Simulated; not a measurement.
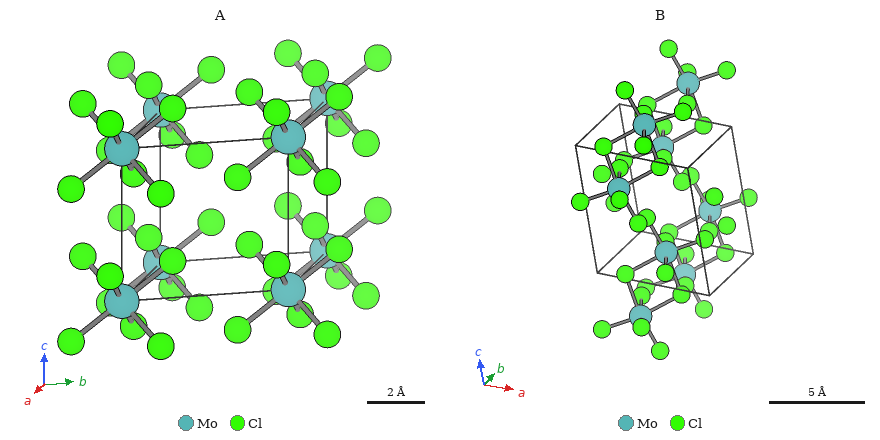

Two structures of MoCl6, each relaxed to rest (conventional cells in solid outline, small ones repeated, not to one scale). Method: DFT, PBEsol, plane waves, PAW, without spin polarisation.

Question: State the structure in each panel.

Answer: A: 7 atoms a cell on a primitive hexagonal lattice, P-31m. B: 14 atoms a cell on a primitive triclinic lattice, P-1.

Question: A or B: which is lower in energy?

Answer: A is lower, by 125 meV/atom at this level of theory (energies at zero smearing). Volumes: A 25.5, B 30.6 Å³/atom.

One or both may be structure types tried for this composition rather than known phases.

Run times: of two timed runs behind this (PBEsol relaxation), the shorter needed 13 s of wall time and the longer 15 min, on 2 threads of AMD EPYC 7R13 (Zen 3), plus one NVIDIA H100 GPU for one of the runs. Shared hosts; development build.
